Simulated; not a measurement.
# Calculations on FeNi

Part 1: Relaxation

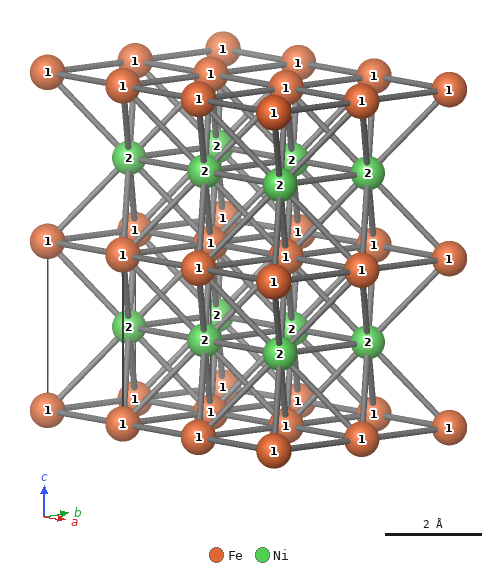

Solid FeNi (set up in P4/mmm), before the relaxation. Style: ball-and-stick. Shown: the cell of the calculation, repeated 3 × 2 × 2 with one cell outlined, from a free direction.

Case: biaxial strain in the a-b plane of -2.0 %; c and atoms relaxed.

These are results of DFT PBEsol, scalar-relativistic, plane waves, PAW, not measurements.

Input file:
```yaml
crystal:
  lattice:
    - [2.4187809289, 0.0, 0.0]
    - [0.0, 2.4187809289, 0.0]
    - [0.0, 0.0, 3.5753295647]
  atoms:
    - { symbol: Fe, position: [0.0, 0.0, 0.0], spin: 2.79 }
    - { symbol: Ni, position: [0.5, 0.5, 0.5], spin: 0.75 }
basis:
  ecutwfc: 420
kpoints:
  mp_grid: { grid: [16, 16, 12] }
hamiltonian:
  xc: pbesol
scf:
  occupations: { method: gaussian, width: 0.1 }
output:
  forces: true
  stress: true
  eigenvalues: true
  populations: true
magnetization:
  spin_polarized: true
relax:
  adjacent_minimum: "off"
  f_tol: 0.008
  max_steps: 40
  cell: { stress_tol: 0.015, fix: [a, b, gamma] }
```

Run as
```bash
dft run input.yaml --threads 1 --pin off --max-ram 1331MiB --backend cpu --events-out ev --progress --plain --runs-dir out
```

What does the optimiser find from here?

No atom moves by more than 0.005 Å relative to the cell. Cell: a = b unchanged at 2.419 Å, c 3.575 → 3.599 Å (+0.7 %). Volume +0.7 %. Near-neighbour distances that change, for instance: Fe1–Ni2 2.474 → 2.483 Å. The space group stays P4/mmm (No. 123). After 3 accepted moves (4 points after the start) the energy has fallen by 0.5 meV per atom. All forces vanish by symmetry, so only the cell relaxes. Pressure: 5.94 GPa at the start and 4.35 GPa at the end. At 1 point the geometry stayed and the basis and grid were re-selected for the new cell (energy shift of less than 0.05 meV per atom at most each time). The run took about 60 core-seconds on a shared host.

Step by step:

```csv
step,"E − E(0), meV/atom","pressure, GPa","volume, Å³/atom",note
0,0.00,5.94,10.459,
1,-0.36,5.20,10.491,
2,-0.49,4.36,10.528,
3,-0.49,4.34,10.529,
4,-0.53,4.35,10.529,"same geometry, new basis"
```

Part 2: Relaxation

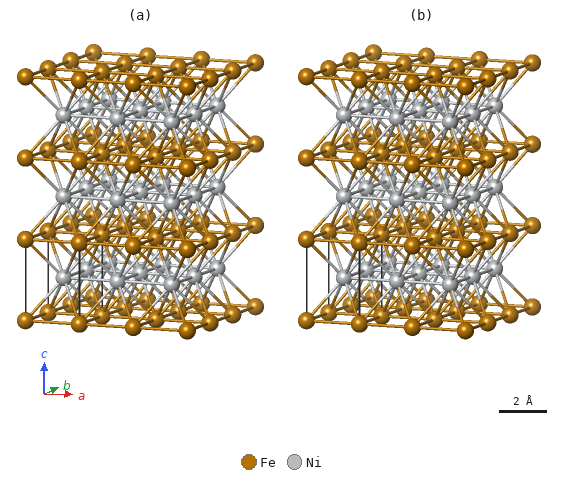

The structure of crystalline FeNi (set up in P4/mmm) before (left) and after (right) a relaxation, at one scale.

A ball-and-stick model of the cell of the calculation, repeated 3 × 3 × 3 with one cell outlined, seen slightly off an axis.

These are results of DFT PBEsol, scalar-relativistic, plane waves, PAW, not measurements. (plane-wave cutoff 420 eV; k-point mesh 16 × 16 × 12; occupations gaussian; smearing width 0.1 eV; collinear spin; cell and atoms relaxed; force threshold 0.005 eV/Å; at most 80 steps)

### Describe what moved and what it gained.

The energy falls by 17.4 meV per cell of the calculation in 4 accepted moves (5 points after the start). All forces vanish by symmetry, so only the cell relaxes. Pressure: −6.53 GPa at the start and 0.00 GPa at the end. The SCF was repeated once at an unchanged geometry on a basis and grid sized afresh for the cell, which shifted the energy by 0.4 meV per cell of the calculation at most. The atoms keep their places relative to the cell (all moves are under 0.005 Å). Cell: a = b 2.512 → 2.468 Å (−1.8 %), c 3.531 → 3.533 Å (+0.1 %). Volume −3.4 %. Among the contacts that change: Fe–Fe 2.512 → 2.468 Å, Ni–Ni 2.512 → 2.468 Å, Fe–Ni 2.504 → 2.483 Å. The space group stays P4/mmm (No. 123). The run took of the order of 60 core-seconds on a shared host.

Part 3: A change

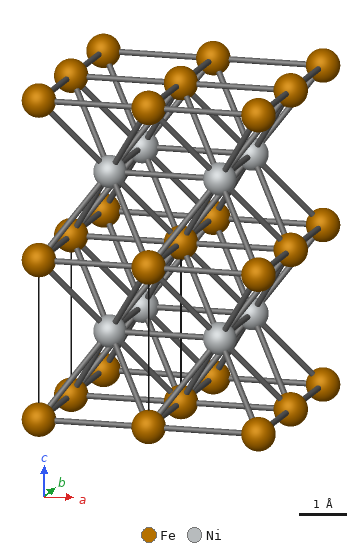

Reference structure: solid FeNi (set up in P4/mmm). The picture is a ball-and-stick view of the cell of the calculation, repeated 2 × 2 × 2 with one cell outlined, seen slightly off an axis.

Theory: DFT PBEsol, scalar-relativistic, plane waves, PAW. Set-up: plane-wave cutoff 420 eV; k-point mesh 16 × 16 × 12; occupations gaussian; smearing width 0.1 eV; collinear spin.

Now this is done to it. Biaxial strain in the a–b plane, −3.0 %, is applied. The c axis and the atoms are relaxed.

Predict the response.

Answer. It costs 19.3 meV per atom. The pressure goes from 0.0 to 7.0 GPa. The principal stresses (compression positive) are 0.0 GPa along c and 10.5 GPa across it. The absolute magnetisation per cell goes from 3.39 to 3.22 μB (net moment 3.15 and 2.99 μB). The volume changes by −3.2 %, with a = b 2.468 → 2.394 Å (−3.0 %), c 3.533 → 3.633 Å (+2.8 %). No atom moves by more than 0.005 Å relative to the cell. Among the bonded contacts that change: Fe–Fe 2.468 → 2.394 Å, Ni–Ni 2.468 → 2.394 Å. The space group stays P4/mmm (No. 123).

Drawn alike, the variant:

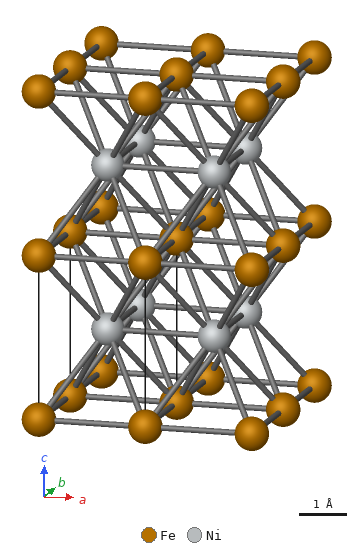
